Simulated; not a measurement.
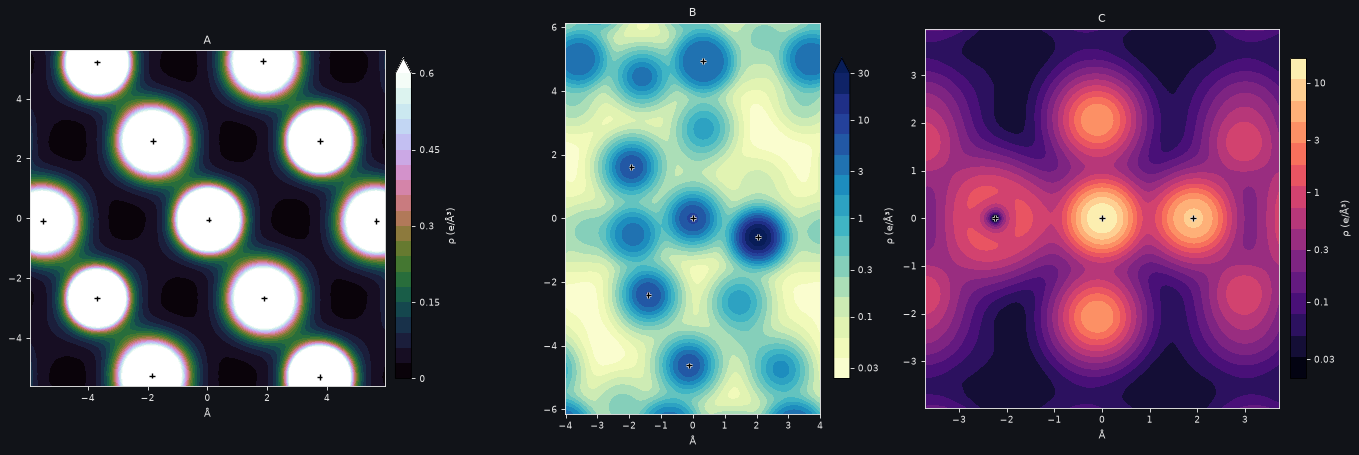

The valence charge density (pseudo) of 3 systems, each on a plane through atoms (crosses mark nuclei in the plane).

Computed with DFT PBEsol, scalar-relativistic, plane waves, PAW.

System 1: InTe16Pb15 (cell with a defect), the (101̄) plane of the calculation cell. Spin-polarised.

System 2: Sn8SO15 (cell with a defect), the (100) plane of the calculation cell. 

```
Sn S O
1.0
     4.76844    4.76844    0.00000
     4.76844   -4.76844    0.00000
    -4.76844    0.00000   -6.42479
Sn S O
8 1 15
Direct
  0.62500 0.16195 0.25000
  0.37503 0.86561 0.75005
  0.12500 0.62462 0.25000
  0.87497 0.36556 0.74995
  0.24746 0.25166 0.49491
  0.00254 0.00675 0.00509
  0.76203 0.73995 0.52407
  0.48797 0.46589 0.97593
  0.62500 0.82909 0.25000
  0.37440 0.56261 0.74879
  0.12500 0.31948 0.25000
  0.87560 0.06382 0.75121
  0.62500 0.44522 0.25000
  0.36459 0.16195 0.72918
  0.12500 0.92996 0.25000
  0.88541 0.68277 0.77082
  0.55763 0.27457 0.50489
  0.30274 0.01968 0.99511
  0.05915 0.73536 0.50340
  0.80575 0.48196 0.99660
  0.94726 0.27457 0.50489
  0.69237 0.01968 0.99511
  0.44425 0.73536 0.50340
  0.19085 0.48196 0.99660
```

System 3: LuZr7O16 (cell with a defect), the (110) plane of the calculation cell. Spin-polarised.

```
Lu Zr O
1.0
     4.25119    0.00000    5.21496
    -5.12821    5.21126    0.00738
    -5.12821   -5.21126    0.00738
Lu Zr O
1 7 16
Direct
  0.79214 0.01853 0.05406
  0.78890 0.51319 0.55457
  0.29013 0.55782 0.01409
  0.29060 0.05606 0.51457
  0.71061 0.94247 0.48186
  0.70730 0.44478 0.98548
  0.20946 0.48562 0.44416
  0.20919 0.98466 0.94153
  0.84658 0.96983 0.79551
  0.83932 0.46524 0.30404
  0.34432 0.80344 0.47488
  0.33858 0.30335 0.97465
  0.02323 0.37356 0.10794
  0.01762 0.85559 0.59936
  0.47268 0.89126 0.13845
  0.48256 0.39650 0.63657
  0.51902 0.60442 0.36242
  0.50970 0.10985 0.85814
  0.98946 0.14209 0.40562
  0.97702 0.63793 0.89105
  0.65360 0.68795 0.03186
  0.66061 0.19570 0.53238
  0.15664 0.52924 0.69618
  0.17074 0.03090 0.20062
```

Which map belongs to which system?

Panel A is system 1, InTe16Pb15: the plane holds Te, In and Pb. In–Te (3.16 Å): ρ at the midpoint is about 0.21 e/Å³. Panel B is system 3, LuZr7O16: the plane holds Lu, Zr and O. Lu–O (2.13 Å): ρ is about 0.61 e/Å³ halfway. Panel C is system 2, Sn8SO15: the plane holds Sn, S and O. Sn–O (1.91 Å): ρ at the midpoint is about 0.93 e/Å³.

Cost: 3 timed runs behind this (PBEsol relaxation; inputs of 24 to 32 atoms) took 25 to 48 s of wall time each, on 8 threads of AMD EPYC 9B14 (Zen 4) or Intel Xeon Platinum 8581C (Emerald Rapids). Launch command: `dft run input.yaml --threads 8 --pin off --max-ram 16384MiB --backend cpu --events-out ev --progress --plain --runs-dir out`. The hosts were shared with other jobs. The program was a development build.
